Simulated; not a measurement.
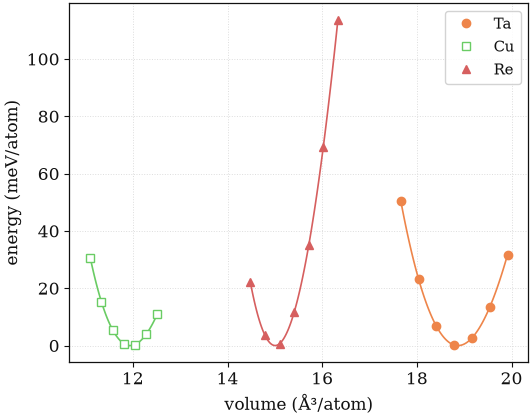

The picture above shows the energy against volume, with one curve for each element, for Cu, Re and Ta (all in space group Fm-3m (No. 225)).

Method: plane-wave DFT, no spin polarisation; energies at scaled volumes of the given cell, shape and fractions fixed, counted from the fit's minimum, third-order Birch-Murnaghan fit. Level: PBE.

- occupations: Fermi–Dirac
- smearing width: 0.05 eV
- potentials: built-in PAW
- wave cutoff: 420 eV
- density cutoff: 1680 eV

Settings that differ: Ta: k mesh 11×11×11; Cu: k mesh 13×13×13; Re: k mesh 12×12×12.

Q: Order the curves by fitted equilibrium volume, smallest first.

A: Cu 11.946, Re 15.006, Ta 18.868 Å³/atom.

Q: Order the curves by fitted bulk modulus, smallest first.

A: Cu 141.8, Ta 189.7, Re 363.5 GPa.

The computed values:

Ta:
```json
{"volume (Å³/atom)": "17.66", "energy (meV/atom)": "50.39"}
{"volume (Å³/atom)": "18.04", "energy (meV/atom)": "23.19"}
{"volume (Å³/atom)": "18.41", "energy (meV/atom)": "6.74"}
{"volume (Å³/atom)": "18.79", "energy (meV/atom)": "0.20"}
{"volume (Å³/atom)": "19.16", "energy (meV/atom)": "2.69"}
{"volume (Å³/atom)": "19.54", "energy (meV/atom)": "13.45"}
{"volume (Å³/atom)": "19.92", "energy (meV/atom)": "31.75"}
```

Cu:
```json
{"volume (Å³/atom)": "11.10", "energy (meV/atom)": "30.59"}
{"volume (Å³/atom)": "11.34", "energy (meV/atom)": "15.22"}
{"volume (Å³/atom)": "11.57", "energy (meV/atom)": "5.46"}
{"volume (Å³/atom)": "11.81", "energy (meV/atom)": "0.70"}
{"volume (Å³/atom)": "12.05", "energy (meV/atom)": "0.37"}
{"volume (Å³/atom)": "12.28", "energy (meV/atom)": "3.97"}
{"volume (Å³/atom)": "12.52", "energy (meV/atom)": "11.06"}
```

Re:
```json
{"volume (Å³/atom)": "14.48", "energy (meV/atom)": "22"}
{"volume (Å³/atom)": "14.79", "energy (meV/atom)": "4"}
{"volume (Å³/atom)": "15.10", "energy (meV/atom)": "1"}
{"volume (Å³/atom)": "15.41", "energy (meV/atom)": "12"}
{"volume (Å³/atom)": "15.72", "energy (meV/atom)": "35"}
{"volume (Å³/atom)": "16.02", "energy (meV/atom)": "69"}
{"volume (Å³/atom)": "16.33", "energy (meV/atom)": "114"}
```

Timing: 3 timed runs behind this (PBE equation of state) took 6.2 to 9.3 s of wall time each, on one thread of Intel Xeon at 2.3 GHz. The hosts were shared with other jobs. The program was a development build.
